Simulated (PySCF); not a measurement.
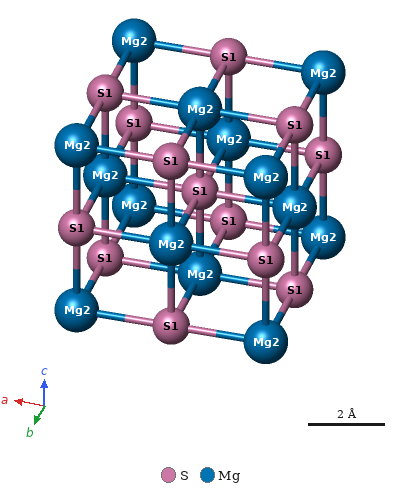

**Figure 1.** The structure as given in the input (ball-and-stick view of the cell 4 times as large as that of the calculation, set on its symmetry axes, seen at an oblique angle; atoms are numbered from 1 in the order of the input). An atom can appear more than once, as a periodic image. Near neighbours in the periodic cell (some may lie outside the picture): S has 6 Mg at 2.60 Å; Mg has 6 S at 2.60 Å.

Run report: MgS, G0W0 calculation

MgS (Fm-3m, 2 atoms in the cell), computed with Kohn-Sham DFT of a periodic cell in Gaussian orbitals, PBE, gth-dzvp/gth-hf-rev, G0W0, no spin polarisation (PySCF 2.14.0).

The structure derives from an entry of the Crystallography Open Database.

### What the program printed
```
Discarded 0 diffused primitive functions, 0 contracted functions

******** <class 'pyscf.pbc.df.df.GDF'> ********
auxbasis = None
exp_to_discard = 0.02
len(kpts) = 8
ETB for Mg: l = 0, exps = 0.1526992918 * 2^n , n = 0..8
ETB for Mg: l = 1, exps = 0.1526992918 * 2^n , n = 0..8
ETB for Mg: l = 2, exps = 0.1526992918 * 2^n , n = 0..8
ETB for Mg: l = 3, exps = 0.2389760137193689 * 2^n , n = 0..4
ETB for Mg: l = 4, exps = 0.374 * 2^n , n = 0..0
ETB for S: l = 0, exps = 0.2147070942 * 2^n , n = 0..4
ETB for S: l = 1, exps = 0.2147070942 * 2^n , n = 0..4
ETB for S: l = 2, exps = 0.2147070942 * 2^n , n = 0..4
ETB for S: l = 3, exps = 0.453529928718712 * 2^n , n = 0..2
ETB for S: l = 4, exps = 0.958 * 2^n , n = 0..0

WARN: Even tempered Gaussians are generated as DF auxbasis for  Mg S

Drop 0 primitive fitting functions
make aux basis, num shells = 52, num cGTOs = 200
auxcell.rcut 16.166057697856285

******** <class 'pyscf.pbc.df.rsdf_builder._RSGDFBuilder'> ********
mesh = [9 9 9] (729 PWs)
ke_cutoff = 6.533174420064811
omega = 0.3135415929616507
exclude_d_aux = True
exclude_dd_block = True
j2c_eig_always = False
has_long_range = True

******** <class 'pyscf.pbc.dft.krks.KRKS'> ********
method = KRKS
initial guess = minao
damping factor = 0
level_shift factor = 0
DIIS = <class 'pyscf.scf.diis.CDIIS'>
diis_start_cycle = 1
diis_space = 8
diis_damp = 0
SCF conv_tol = 1e-08
SCF conv_tol_grad = None
SCF max_cycles = 60
direct_scf = True
direct_scf_tol = 1e-13

******** PBC SCF flags ********
N kpts = 8
Exchange divergence treatment (exxdiv) = ewald
    madelung (= occupied orbital energy shift) = 0.23314094179005954
    Total energy shift due to Ewald probe charge = -1/2 * Nelec*madelung = -1.86512753432
DF object = <pyscf.pbc.df.df.GDF object>
XC functionals = pbe
small_rho_cutoff = 0
radial grids:
    Treutler-Ahlrichs [JCP 102, 346 (1995); DOI:10.1063/1.469408] (M4) radial grids

becke partition: Becke, JCP 88, 2547 (1988); DOI:10.1063/1.454033
pruning grids: <function nwchem_prune>
grids dens level: 3
symmetrized grids: False
atomic radii adjust function: <function treutler_atomic_radii_adjust>
Set gradient conv threshold to 0.0001

******** <class 'pyscf.pbc.df.rsdf_builder._RSNucBuilder'> ********
mesh = [11 11 11] (1331 PWs)
ke_cutoff = 10.208085031351267
omega = 0.4050861899678792
exclude_d_aux = False
exclude_dd_block = True
j2c_eig_always = False
has_long_range = True
tot grids = 37428
cell vol = 237.669366  sum(weights) = 237.813994
nelec by numeric integration = 16.001227009251657
init E= -73.9879241329306
  HOMO = 0.199105112715  LUMO = 0.336143135215  gap/eV = 3.72899
nelec by numeric integration = 16.000558478619986
cycle= 1 E= -73.691429429846  delta_E= 0.296  |g|= 0.717  |ddm|= 8.32
  HOMO = 0.287783617915  LUMO = 0.336021581163  gap/eV = 1.31262
nelec by numeric integration = 16.0007662881478
cycle= 2 E= -73.6974263407687  delta_E= -0.006  |g|= 0.608  |ddm|=  4.1
  HOMO = 0.248771805311  LUMO = 0.335604665023  gap/eV = 2.36284
nelec by numeric integration = 16.000659223719996
cycle= 3 E= -73.7139372670372  delta_E= -0.0165  |g|= 0.00628  |ddm|= 1.85
  HOMO = 0.248967401276  LUMO = 0.335413414907  gap/eV = 2.35232
nelec by numeric integration = 16.000660665660632
cycle= 4 E= -73.7139391004517  delta_E= -1.83e-06  |g|= 0.000352  |ddm|= 0.0217
  HOMO = 0.24894925406  LUMO = 0.335389666948  gap/eV = 2.35216
nelec by numeric integration = 16.000660666343975
cycle= 5 E= -73.7139391035255  delta_E= -3.07e-09  |g|= 3.37e-05  |ddm|= 0.00286
  HOMO = 0.248944764846  LUMO = 0.335388737493  gap/eV = 2.35226
```

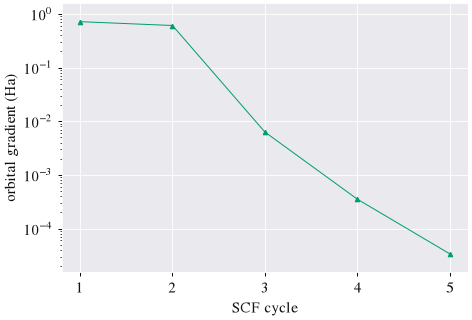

**Figure 2.** Convergence of the self-consistent field: orbital gradient against the SCF cycle. The residual falls at every step.

```
nelec by numeric integration = 16.000660661539996
Extra cycle  E= -73.7139391035407  delta_E= -1.52e-11  |g|= 2.48e-05  |ddm|= 0.00023
converged SCF energy = -73.7139391035407
fit functions by k pair: [200]
levels (eV)
k  0.0000  0.0000  0.0000   -68.982 -36.924 -36.924 -36.924 -6.091 6.774 6.774 6.774 10.086 14.796 14.796 14.796 17.372
k -0.0000 -0.0000  0.5000   -68.984 -36.928 -36.925 -36.925 -4.685 1.667 6.173 6.173 11.041 13.461 13.461 16.629 19.595
k  0.0000  0.5000 -0.0000   -68.984 -36.928 -36.925 -36.925 -4.685 1.667 6.173 6.173 11.041 13.461 13.461 16.629 19.595
k  0.0000  0.5000  0.5000   -68.982 -36.930 -36.927 -36.927 -4.348 2.414 4.995 4.995 9.126 11.096 18.720 19.905 19.905
k  0.5000  0.0000  0.0000   -68.984 -36.928 -36.925 -36.925 -4.685 1.667 6.173 6.173 11.041 13.461 13.461 16.629 19.595
k  0.5000  0.0000  0.5000   -68.982 -36.930 -36.927 -36.927 -4.348 2.414 4.995 4.995 9.126 11.096 18.720 19.905 19.905
k  0.5000  0.5000  0.0000   -68.982 -36.930 -36.927 -36.927 -4.348 2.414 4.995 4.995 9.126 11.096 18.720 19.905 19.905
k  0.5000  0.5000  0.5000   -68.984 -36.928 -36.925 -36.925 -4.685 1.667 6.173 6.173 11.041 13.461 13.461 16.629 19.595
Mulliken charges [-0.29708  0.29708]

******** <class 'pyscf.pbc.gw.krgw_ac.KRGWAC'> ********
method = KRGWAC
GW nocc = 8, nvir = 19, nkpts = 8
orbital list = [5, 6, 7, 8, 9, 10]
off-diagonal self-energy = False
GW density matrix = False
density-fitting for exchange = False
outcore for self-energy= False
finite size corrections = True
grids for finite size corrections = False
broadening parameter = 5.000e-03
number of grids = 100
analytic continuation method = pade
imaginary frequency cutoff = 5.0
Pade points = 18
Pade step ratio = 0.667
use perturbative linearized QP eqn = False
QPE max iter = 100
QPE tolerance = 1.0e-06

WARN: GW QP energies may not be sorted from min to max
```

This output came from the following input.

### Input file
```python
import json
import numpy as np
from pyscf.pbc import gto, scf, dft, df

cell = gto.Cell()
cell.basis = 'gth-dzvp'
cell.pseudo = 'gth-hf-rev'
cell.fromfile('POSCAR', format='poscar')
cell.ke_cutoff = 400  # hartree
cell.exp_to_discard = 0.02
cell.precision = 1e-08
cell.max_memory = 5880  # MB
cell.verbose = 4
cell.build()

res = {}
kpts = cell.make_kpts([2, 2, 2])
mf = dft.KRKS(cell, kpts, xc='pbe')
mf = mf.density_fit()
mf.with_df._cderi_to_save = 'cderi.h5'
mf.with_df.build(j_only=False)
mf.conv_tol = 1e-08
mf.max_cycle = 60

mf.kernel()
res.update(converged=bool(mf.converged), e_tot=mf.e_tot, nelec=cell.nelectron, nao=cell.nao, mesh=list(map(int, cell.mesh)), a=cell.lattice_vectors().tolist(), coords=cell.atom_coords().tolist(),
           mo_energy=[np.real(x).tolist() for x in mf.mo_energy], mo_occ=[np.real(x).tolist() for x in mf.mo_occ])
import h5py
print('fit functions by k pair:', sorted({v['0'].shape[0] for v in h5py.File(mf.with_df._cderi)['j3c'].values()}))
res.update(kpts=cell.get_scaled_kpts(kpts).tolist())
res['parts'] = {k: float(np.real(v)) for k, v in mf.scf_summary.items() if np.isscalar(v)}
json.dump(res, open('results.json', 'w'))
if not mf.converged:
    raise SystemExit('SCF not converged')

print('levels (eV)')
for i, kp in enumerate(res['kpts'][:40]):
    print('k %7.4f %7.4f %7.4f  ' % tuple(kp), ' '.join('%.3f' % (x * 27.211386) for x in res['mo_energy'][i][:13]))

# Mulliken populations
dm, s = np.asarray(mf.make_rdm1()), np.asarray(mf.get_ovlp())
sites = cell.aoslice_by_atom()[:, 2:]
tot = np.einsum('kij,kji->i', dm, s).real / len(kpts)
res['mulliken'] = [cell.atom_charge(i) - tot[a0:a1].sum() for i, (a0, a1) in enumerate(sites)]
print('Mulliken charges', np.round(res['mulliken'], 5))

from pyscf.pbc.gw.krgw_ac import KRGWAC
gw = KRGWAC(mf)
gw.fc = True
orbs = list(range(5, 11))
gw.kernel(orbs=orbs)
res['orbs'] = orbs
res['qp'] = np.asarray(gw.mo_energy).real.tolist()
res['done'] = True
json.dump(res, open('results.json', 'w'))
```

### File POSCAR
```
MgS
1.0
    0.0000000000      2.6016500000      2.6016500000
    2.6016500000      0.0000000000      2.6016500000
    2.6016500000      2.6016500000      0.0000000000
S Mg
1 1
Direct
    0.5000000000      0.5000000000      0.5000000000
    0.0000000000      0.0000000000      0.0000000000
```

Launch command:
```bash
OMP_NUM_THREADS=4 python -u run.py > log
```

### Results in brief

| quantity | value |
| --- | --- |
| outcome | converged |
| space group (tolerance 0.01 Å) | Fm-3m (225) |
| electrons treated | 16 |
| free energy | −2005.8585 eV |
| total energy | −2005.8585 eV |
| quasiparticle gap | 3.80 eV |
| Fermi energy | 6.774 eV |
| gap on the k-point mesh | 2.35 eV |
| hardware | 4 threads of AMD EPYC (Zen 3), 128 GiB of memory available, shared host |
| wall time | 85 s (CPU time 3.7 min) |
| peak memory | 0.68 GiB |

### Remarks

Notes on the run: Even tempered Gaussians are generated as DF auxbasis for  Mg S; GW QP energies may not be sorted from min to max. Points of doubt noted for this run: coarse mesh; small mesh and basis. The mesh needn't hold the band edges, so the true gap of this method can differ. The k-point mesh may be coarse for a cell of this size, so the results may not be converged.
